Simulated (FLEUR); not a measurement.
**A series of single points on PbI$_{2}$**

System: PbI$_{2}$ (P-3m1, 3 atoms in the cell).
Method: Kohn-Sham DFT of a periodic cell, PBE, all-electron, no spin polarisation (FLEUR MaX-R8.1 (later development tree)).

The 7 runs differ only in the geometry, by an even scaling of the cell at fixed fractional positions. The structure derives from an entry of the Crystallography Open Database.

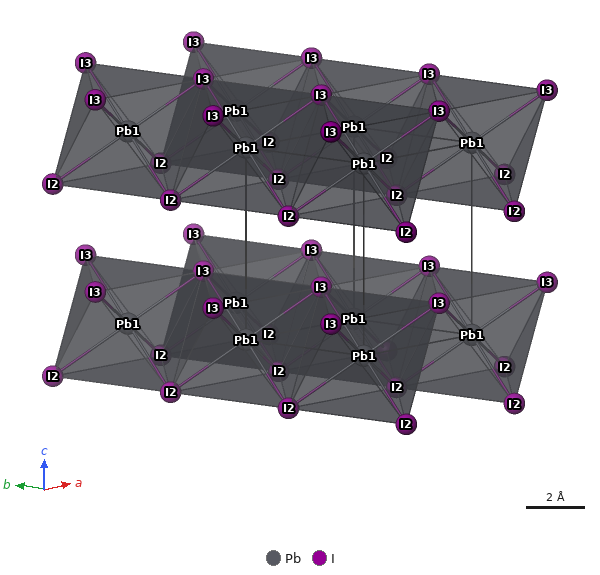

Figure 1. The structure of run 4 (polyhedral view of the cell of the calculation, repeated 1 × 2 × 1, seen at an oblique angle; polyhedra are completed across the faces of the cell; atoms are numbered from 1 in the order of the input).

## Input of run 4
```
<?xml version="1.0" encoding="UTF-8" standalone="no"?>
<fleurInput fleurInputVersion="0.39">
   <comment>
      PbI2                                                                                                
   </comment>
   <calculationSetup>
      <cutoffs Kmax="4.1" Gmax="12.7" GmaxXC="12.7" numbands="0"/>
      <scfLoop itmax="60" minDistance="0.00001" maxIterBroyd="15" imix="Anderson" alpha="0.05" precondParam="0.0" spinf="2.0" sdNocoIR="T"/>
      <coreElectrons ctail="T" frcor="F" kcrel="0" coretail_lmax="0"/>
      <xcFunctional name="pbe" relativisticCorrections="F"/>
      <magnetism jspins="1"/>
      <soc l_soc="F" theta="0.0" phi="0.0" spav="F"/>
      <expertModes spex="0" secvar="F"/>
      <geometryOptimization l_f="T" forcealpha="1.0" forcemix="BFGS" epsdisp="0.0005" epsforce="0.0002"/>
      <ldaU l_linMix="F" mixParam="0.05" spinf="1.0"/>
   </calculationSetup>
   <cell>
      <bzIntegration valenceElectrons="66.0" mode="hist" fermiSmearingEnergy="0.00183747">
         <kPointListSelection listName="default-1"/>
         <!-- k-points included here -->
         <xi:include xmlns:xi="http://www.w3.org/2001/XInclude" href="kpts.xml"> </xi:include>
      </bzIntegration>
      <!-- symmetry operations included here -->
      <xi:include xmlns:xi="http://www.w3.org/2001/XInclude" href="sym.xml"> </xi:include>
      <bulkLattice scale="1.0">
         <bravaisMatrix>
            <row-1>    8.6077024975529994     0.0000000000000000     0.0000000000000000</row-1>
            <row-2>   -4.3038512487764997     7.4544890310276255     0.0000000000000000</row-2>
            <row-3>    0.0000000000000000     0.0000000000000000    13.1846191713341998</row-3>
         </bravaisMatrix>
      </bulkLattice>
   </cell>
   <atomSpecies>
      <species name="Lead (Pb)" element="Pb" atomicNumber="82">
         <mtSphere radius="2.66" gridPoints="879" logIncrement="0.015"/>
         <atomicCutoffs lmax="11" lnonsphr="8"/>
         <electronConfig flipSpins="F">
            <coreConfig>(1s1/2) (2s1/2) (2p1/2) (2p3/2) (3s1/2) (3p1/2) (3p3/2) (4s1/2) (3d3/2) (3d5/2) (4p1/2) (4p3/2) (4d3/2) (4d5/2) (4f5/2) (4f7/2) (5s1/2)</coreConfig>
            <valenceConfig>(5p1/2) (5p3/2) (6s1/2) (5d3/2) (5d5/2) (6p1/2) (6p3/2)</valenceConfig>
            <stateOccupation state="(6p1/2)" spinUp="0.333333" spinDown="0.333333"/>
            <stateOccupation state="(6p3/2)" spinUp="0.666667" spinDown="0.666667"/>
         </electronConfig>
         <energyParameters s="6" p="6" d="5" f="5"/>
         <lo type="SCLO" l="1" n="5" eDeriv="0"/>
         <lo type="SCLO" l="1" n="5" eDeriv="1"/>
         <lo type="SCLO" l="0" n="6" eDeriv="2"/>
         <lo type="SCLO" l="2" n="5" eDeriv="2"/>
         <lo type="SCLO" l="3" n="5" eDeriv="2"/>
      </species>
      <species name="Iodine (I)" element="I" atomicNumber="53">
         <mtSphere radius="2.58" gridPoints="879" logIncrement="0.015"/>
         <atomicCutoffs lmax="11" lnonsphr="8"/>
         <electronConfig flipSpins="F">
            <coreConfig>(1s1/2) (2s1/2) (2p1/2) (2p3/2) (3s1/2) (3p1/2) (3p3/2) (4s1/2) (3d3/2) (3d5/2)</coreConfig>
            <valenceConfig>(4p1/2) (4p3/2) (5s1/2) (4d3/2) (4d5/2) (5p1/2) (5p3/2)</valenceConfig>
            <stateOccupation state="(5p1/2)" spinUp="0.833333" spinDown="0.833333"/>
            <stateOccupation state="(5p3/2)" spinUp="1.666667" spinDown="1.666667"/>
         </electronConfig>
         <energyParameters s="5" p="5" d="5" f="4"/>
         <lo type="SCLO" l="1" n="4" eDeriv="0"/>
         <lo type="SCLO" l="1" n="4" eDeriv="1"/>
         <lo type="SCLO" l="2" n="4" eDeriv="0"/>
         <lo type="SCLO" l="2" n="4" eDeriv="1"/>
         <lo type="SCLO" l="0" n="5" eDeriv="2"/>
         <lo type="SCLO" l="3" n="4" eDeriv="2"/>
      </species>
   </atomSpecies>
   <atomGroups>
      <atomGroup species="Lead (Pb)">
         <relPos label="                   1">.0000000000 .0000000000 .0000000000</relPos>
         <force calculate="T" relaxXYZ="TTT"/>
      </atomGroup>
      <atomGroup species="Iodine (I)">
         <relPos label="                   2">-1.000/3.000 1.000/3.000 -.2650000000</relPos>
         <relPos label="                   3">1.000/3.000 -1.000/3.000 .2650000000</relPos>
         <force calculate="T" relaxXYZ="TTT"/>
      </atomGroup>
   </atomGroups>
   <output dos="F" band="F" slice="F">
      <checks vchk="F" cdinf="F"/>
      <bandDOS minEnergy="-.5*Htr" maxEnergy="0.5*Htr" sigma="0.015" storeEVData="T"/>
      <vacuumDOS vacdos="F" integ="F" star="F" nstars="0" locx1="0.0" locy1="0.0" locx2="0.0" locy2="0.0" nstm="0" tworkf="0.0"/>
      <unfoldingBand unfoldBand="F" supercellX="1" supercellY="1" supercellZ="1"/>
      <plotting iplot="0" polar="F">
         <plot TwoD="T" vec1="  1.0  0.0  0.0" vec2="  0.0  1.0  0.0" vec3="  0.0  0.0  1.0" zero="  0.0  0.0  0.0" file="plot"/>
      </plotting>
      <chargeDensitySlicing numkpt="0" minEigenval="0.0" maxEigenval="0.0" nnne="0" pallst="F"/>
      <specialOutput eonly="F"/>
      <moessbauerParams electricFieldGradient="T" isomerShift="T" coreHyperfine="T" valenceHyperfine="T"/>
      <magneticCircularDichroism mcd="F" energyLo="-10.0" energyUp="0.0"/>
   </output>
  <!-- We include the file relax.xml here to enable relaxations (see documentation) -->
  <xi:include xmlns:xi="http://www.w3.org/2001/XInclude" href="relax.xml"> <xi:fallback/> </xi:include>
</fleurInput>
```

Command:
```bash
inpgen -f crystal.txt -profile fastHighL; fleur_MPI
```

Run 5 has the same physical settings and fractional positions; its lattice vectors (Å) are:
```
   4.585166    0.000000    0.000000
  -2.292583    3.970871    0.000000
   0.000000    0.000000    7.023207
```

## Results, with one run withheld

```tsv
run	volume per atom (Å³)	free energy per atom, from the lowest run given (meV)	gap on the mesh (eV)
1	39.281	60.96	2.15
2	40.117	41.91	2.18
3	40.953	26.92	2.20
4	41.788	15.58	2.22
5	42.624	?	?
6	43.460	2.45	2.25
7	44.296	0.00	2.26
```

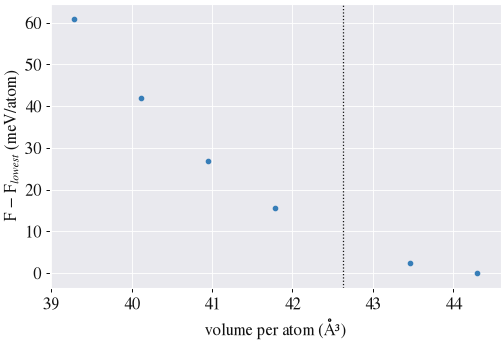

Figure 2. Free energy per atom of the runs given; the dotted line marks run 5.

Fit the runs given and predict run 5.

A cubic polynomial in V^(−2/3) (the Birch–Murnaghan form), fitted to the 6 runs given, misses them by at most 0.01 meV per atom. With x = V^(−2/3) − 0.08331 Å⁻², it reads F = 18.009 + 9350.1 x + 1.2104e+06 x² + 4.2326e+06 x³ (meV per atom). At run 5 it gives 7.54 meV per atom, and the run itself gives 7.52. The fit has no minimum inside this range. The gap on the mesh goes, without turning, from 2.15 eV in run 1 to 2.26 eV in run 7; run 5 has 2.24 eV. These are gaps of this functional on this mesh, which can miss the band edges; they aren't the measured gap.

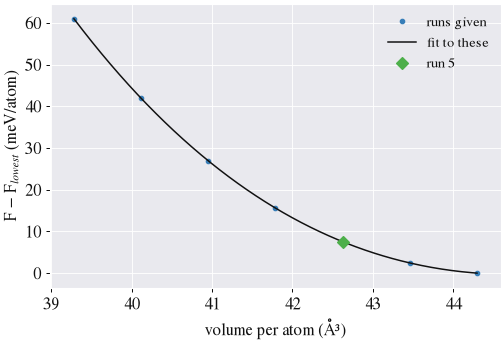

Figure 3. The fit and the withheld run.

## Output (run 5)
```
Welcome to FLEUR        (www.flapw.de)
      MaX-Release 8.1          (www.max-centre.eu)

 ========== k-point set info ==========
 Selected k-point list: default-1
 k-point list type: mesh
 7 x 7 x 4
 Number of k points: 28

 ------------Calculation Setup---------------------------
 Number of MPI-tasks      :            1
 Number of PE/node        :            1
 Number of OMP-threads    :            1
 Most efficient MPI parallelization for:
           1           2           4           7          14          28
 Additional eigenvalue parallelization possible
 Number of basis functions:         1145
 Approximate size of matrices (H+S) per k-point:         0.020 GB
 --------------------------------------------------------

 Iteration:     1   Distance:       6.68391230 me/bohr^3

 Iteration:     2   Distance:       6.26383084 me/bohr^3

 Iteration:     3   Distance:       2.82391502 me/bohr^3

 Iteration:     4   Distance:       1.27096541 me/bohr^3

 Iteration:     5   Distance:       0.76424970 me/bohr^3

 Iteration:     6   Distance:       0.26775715 me/bohr^3

 Iteration:     7   Distance:       0.16087215 me/bohr^3

 Iteration:     8   Distance:       0.05046936 me/bohr^3

 Iteration:     9   Distance:       0.01332637 me/bohr^3

 Iteration:    10   Distance:       0.00476834 me/bohr^3

 Iteration:    11   Distance:       0.00238226 me/bohr^3

 Iteration:    12   Distance:       0.00038773 me/bohr^3

 Iteration:    13   Distance:       0.00036059 me/bohr^3

 Iteration:    14   Distance:       0.00005647 me/bohr^3

 Iteration:    15   Distance:       0.00000951 me/bohr^3

 ********************************************************************
 Run finished successfully
 Stop message:
   all done
 ********************************************************************
```

Notes: Spin–orbit coupling is left out, which matters for Pb.

Wall-clock times with 3 atoms in the input: PBE equation of state (6 runs), 2.6 to 3.3 min each; PBE single point, 4.4 min. They ran on one thread of Arm Neoverse V2. The times give a sense of scale, and aren't a controlled comparison. The hosts were shared with other jobs.
